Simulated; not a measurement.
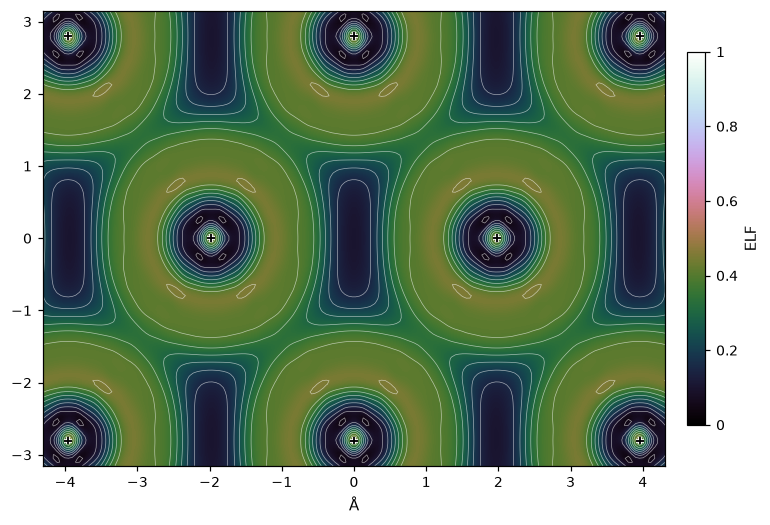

The electron localisation function on a plane through atoms (crosses mark nuclei in the plane).

Method: DFT r2SCAN, scalar-relativistic, plane waves, PAW.

Candidates:
A. LaBi, a = 6.66 Å, b = 6.66 Å, c = 6.66 Å, α = 90.00°, β = 90.00°, γ = 90.00°. Space group Fm-3m.
B. Bi, a = 3.96 Å, b = 3.96 Å, c = 3.96 Å, α = 90.00°, β = 90.00°, γ = 90.00°. Space group Im-3m; a cell that goes back to a database of computed crystals (as listed there, or changed since), not necessarily the ambient phase; computed without spin polarisation.

Which system is this?

Candidate B: Bi on the (011) plane of the conventional cell, which holds Bi. Bi–Bi (3.43 Å): the ELF is about 0.35 at the midpoint.

Time and hardware: of two timed runs behind this, the shorter took 18 s of wall time and the longer 3.3 min, on one thread of AMD EPYC (Zen 3) or Intel Xeon Platinum 8488C (Sapphire Rapids). Shared hosts; development build.
